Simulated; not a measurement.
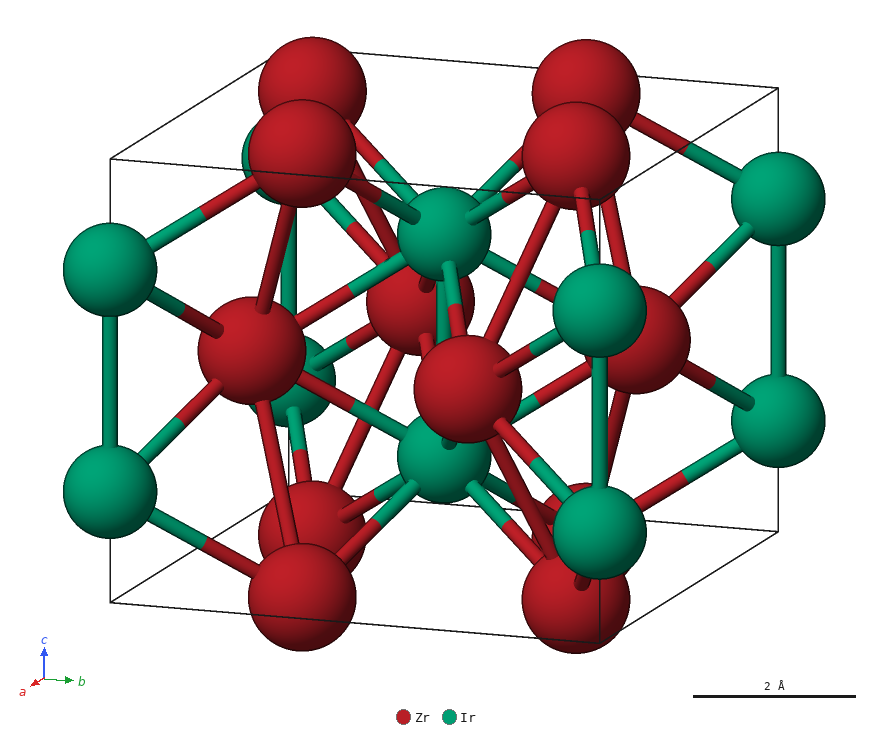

The image is a ball-and-stick drawing of a crystal, viewed slightly off an axis. Atoms at the boundary of the conventional unit cell (the box) are drawn once for each face, edge or corner they touch. Cell: a = 6.46 Å, b = 6.46 Å, c = 5.65 Å, α = 90.00°, β = 90.00°, γ = 90.00°.

The initial geometry was a structure listed in the Materials Project. Earlier steps of the study, as a rule a relaxation of our own, may have changed the cell and positions, so they can lie some per cent off the listed ones. It was the input of a calculation with the program.

**What can be read from this drawing?**

The solid is Zr$_{2}$Ir. The lattice is body-centred tetragonal and the space group I4/mcm (No. 140). Content of the cell: 8 Zr, 4 Ir (Z = 4). By contacts within bonding range, the coordination numbers are Zr 7 and Ir 10. Not all metal-metal contacts are counted.

The calculation: unnamed code, DFT PBEsol, scalar-relativistic, plane waves, PAW, with plane waves up to 420 eV, k-points about 0.18 Å⁻¹ apart, Gaussian smearing of 0.1 eV, no spin polarisation.

**Does it come out as a metal, or with a gap?**

A metal: bands cross the Fermi level.

**List the Bader charges.**

Zr +1.01 e; Ir -2.02 e.

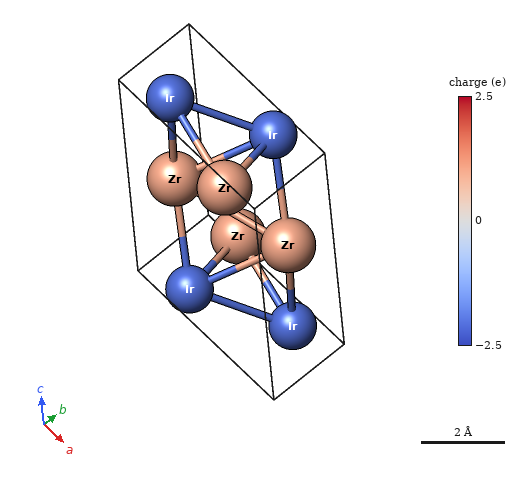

The atoms coloured by those charges. The run's cell of 6 atoms is drawn, so axes and origin can differ from the first picture.

**Can this geometry be taken as optimised?**

Yes. All forces vanish to within 0.01 eV/Å. The pressure is 0.0 GPa, close to zero.

Run time: a run of the PBEsol single point behind this (6 atoms in its input) needed 69 s of wall time on 2 threads of Arm Neoverse V1, with a peak memory of 0.84 GiB. Command: `dft run input.yaml --threads 2 --pin off --max-ram 5120MiB --backend cpu --events-out ev --progress --plain --runs-dir out`. The host was shared, and the program was a development build.
